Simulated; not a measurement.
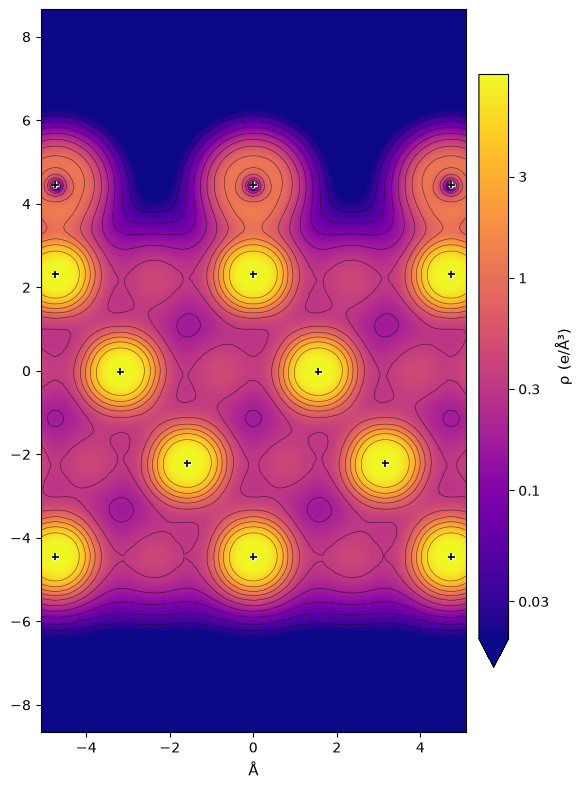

The valence electron density on a plane through atoms (crosses mark nuclei in the plane).

Method: DFT PBE, scalar-relativistic, plane waves, PAW.

Candidates:
A. Ir$_{12}$S (slab), a = 4.74 Å, b = 4.74 Å, c = 25.70 Å, α = 90.00°, β = 90.00°, γ = 120.00°. Relaxed with some atoms held in place (force components of up to 0.4 eV/Å remain on those); computed without spin polarisation.
B. Al, a = 4.04 Å, b = 4.04 Å, c = 4.04 Å, α = 90.00°, β = 90.00°, γ = 90.00°. Space group Fm-3m; computed without spin polarisation.

Question: Which candidate gave the map?

Answer: Candidate A: Ir$_{12}$S on the (11̄0) plane of the calculation cell, a cut from vacuum to vacuum, which holds Ir and S. Ir–S (2.15 Å): ρ is about 1.1 e/Å³ halfway.

Run times: of two timed runs behind this, the shorter needed 4.7 s of wall time and the longer 40 s, on 1 to 4 threads of Arm Neoverse V2 or Intel Xeon 6975P-C (Granite Rapids). The hosts were shared, and the program was a development build.
